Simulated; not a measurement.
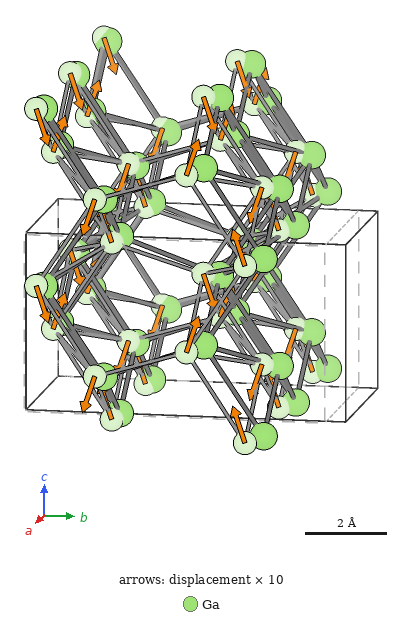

A symmetric starting cell of Ga, drawn pale, and a changed version of it, drawn solid. The orange arrows show how the atoms are displaced (without the part that the change of the cell carries along), magnified 10 times. Besides, the cell is strained by +6.4 % along b, +0.1 % along c, −5.2 % along a (volume +1.0 %). Style: ball-and-stick. Shown: the conventional cell (2 times the calculation's cell), repeated 2 × 1 × 2 with one cell outlined, slightly off an axis. Lengths and directions refer to the drawn axes.

Level of theory: DFT PBEsol, scalar-relativistic, plane waves, PAW. Settings: plane-wave cutoff 420 eV; k-point mesh 12 × 12 × 10; occupations gaussian; smearing width 0.1 eV; no spin polarisation.

Q: How are the atoms displaced, and what does the calculation give?

A: Atoms are displaced by 0.10 Å relative to the cell. No relaxation follows. The starting cell wasn't computed here and needn't be at equilibrium, so the pressure needn't be due to the change alone. The pressure is −0.1 GPa (not all of it need come from the change, since the unchanged cell can be under pressure at this level too). The principal stresses (compression positive) are 5.0 GPa along a, 1.5 GPa along c, −6.9 GPa along b. The largest forces, 0.6 eV/Å, act on 4 Ga atoms of the calculation's cell. The forces mostly point back along the displacements (cosine −0.92). Near-neighbour distances before and after: Ga–Ga 2.437 → 2.700 Å, Ga–Ga 2.736 → 2.533 Å, Ga–Ga 2.795 → 2.775 Å, Ga–Ga 2.706 → 2.725 Å. The space group stays Cmce (No. 64).

Cost: the PBEsol single point behind this (4 atoms in its input) took 34 s of wall time on one thread (processor not recorded). The program was a development build.
